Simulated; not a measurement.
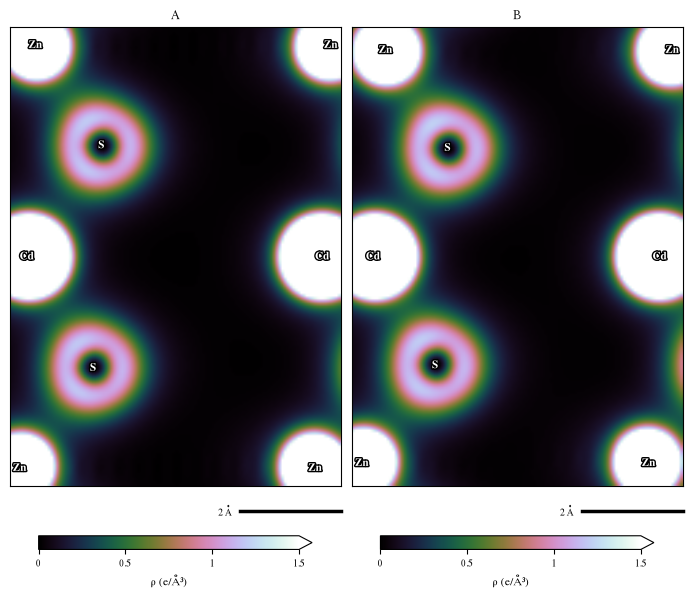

ZnCd$_{3}$S$_{4}$. The valence electron density of two cells that differ in size and shape, on the (101̄) plane of each (indices in the axes of the calculation cell), at one length scale and on one colour scale: A has 25.2 Å³ an atom and B 23.0.

Theory: DFT PBE, scalar-relativistic, plane waves, PAW.

The larger cell:

```
Zn Cd S
1.0
     5.86098    0.07747    0.07747
     0.07747    5.86098    0.07747
     0.07747    0.07747    5.86098
Zn Cd S
1 3 4
Direct
  0.00000 0.00000 0.00000
  0.00000 0.50000 0.50000
  0.50000 0.50000 0.00000
  0.50000 0.00000 0.50000
  0.76312 0.76312 0.23688
  0.76312 0.23688 0.76312
  0.23688 0.76312 0.76312
  0.23688 0.23688 0.23688
```

The smaller cell: a = 5.689 Å, b = 5.689 Å, c = 5.689 Å, α = 87.64°, β = 87.64°, γ = 87.64°.

### What changes from the larger cell to the smaller?

From the larger cell to the smaller, Zn–S goes from 2.38 to 2.30 Å, and the density at its midpoint from 0.47 to 0.54 e/Å³; Cd–S goes from 2.57 to 2.48 Å, and the density at its midpoint from 0.39 to 0.46 e/Å³; the pressure goes from −1.4 to 4.5 GPa; the Kohn–Sham gap goes from 1.1 eV to 1.3 eV.

Timing: of two timed runs behind this (PBE single point; inputs of 8 atoms), the shorter took 49 s of wall time and the longer 52 s, on 2 threads of Arm Neoverse N1. Launch command: `dft run input.yaml --threads 2 --pin off --max-ram 4096MiB --backend cpu --events-out ev --progress --plain --runs-dir out`. The hosts were shared, so the times are rough. The program was a development build.
